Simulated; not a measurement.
The coordinates of a crystal:

```cif
data_structure
_symmetry_space_group_name_H-M 'R 3 m :H'
_symmetry_Int_Tables_number 160
_cell_length_a 3.8869
_cell_length_b 3.8869
_cell_length_c 19.0377
_cell_angle_alpha 90.000
_cell_angle_beta 90.000
_cell_angle_gamma 120.000
_cell_volume 249.09
loop_
_atom_site_label
_atom_site_type_symbol
_atom_site_symmetry_multiplicity
_atom_site_Wyckoff_symbol
_atom_site_fract_x
_atom_site_fract_y
_atom_site_fract_z
_atom_site_occupancy
Al1 Al 3 a 0.00000 0.00000 0.00021 1
Ga1 Ga 3 a 0.33333 0.66667 0.16655 1
As1 As 3 a 0.66667 0.33333 0.20832 1
As2 As 3 a 0.33333 0.66667 0.04159 1
```

### What crystal do these data define?

It has the composition AlGaAs2. The space group is R3m (No. 160); the lattice is rhombohedral (trigonal R). One cell contains 3 Al, 3 Ga, 6 As, 12 atoms in all. Al is linked to four As in a tetrahedral arrangement at 2.38 Å. Around each Ga lie four As in a tetrahedral arrangement at 2.38 Å. As takes two kinds of site: 3a with three Ga and one Al in a tetrahedral arrangement (2.38 Å to Ga, 2.38 Å to Al); 3a with three Al and one Ga in a tetrahedral arrangement (2.38 Å to Al, 2.38 Å to Ga). The bonds build a three-dimensional framework.

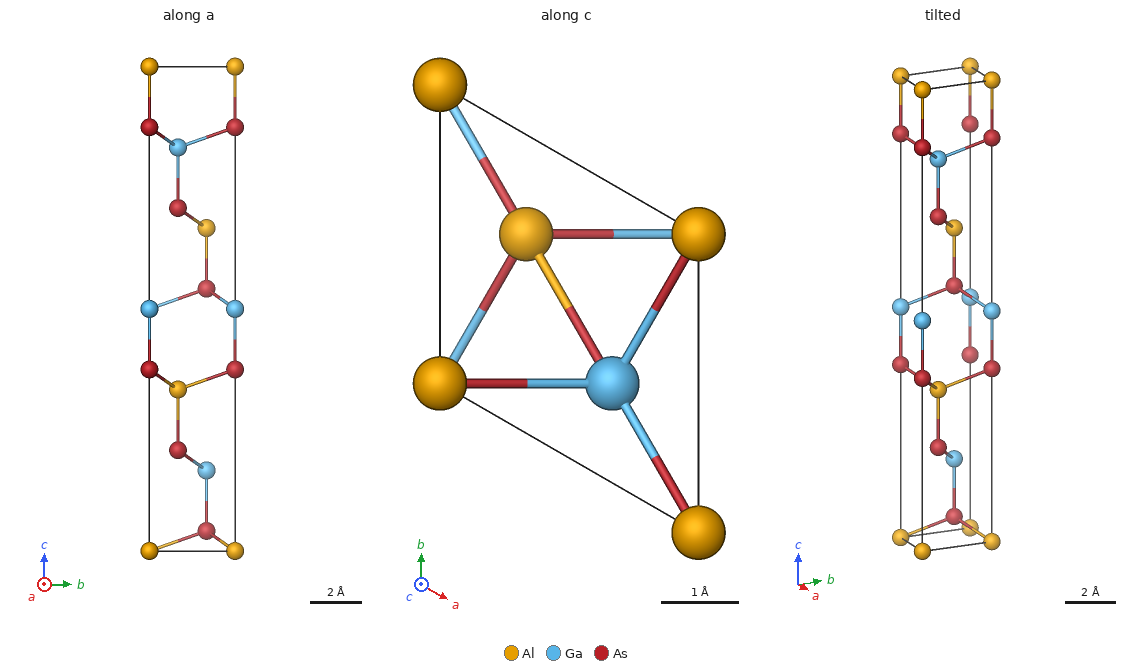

This ball-and-stick model is shown along the a axis, along the c axis and slightly off an axis. The wireframe shows the conventional unit cell. Colours: aluminium orange, gallium blue, arsenic red.

The initial geometry was a structure listed in the Materials Project. It was relaxed with DFT PBEsol, scalar-relativistic, plane waves, PAW under a constraint or pressure on the cell, so some stress remains.

At this level of theory the cell isn't at rest (compressed, at 8 GPa), so its distances can differ from those at equilibrium, the more so the softer the solid.

The PBEsol cell relaxation behind this (4 atoms in its input) took 97 s of wall time on 2 threads of Intel Xeon Platinum 8259CL (Skylake/Cascade Lake), with a peak memory of 0.73 GiB. Command: `dft run input.yaml --threads 2 --pin off --max-ram 6144MiB --backend cpu --events-out ev --progress --plain --runs-dir out`. The host was shared, so the time is rough. The program was a development build.
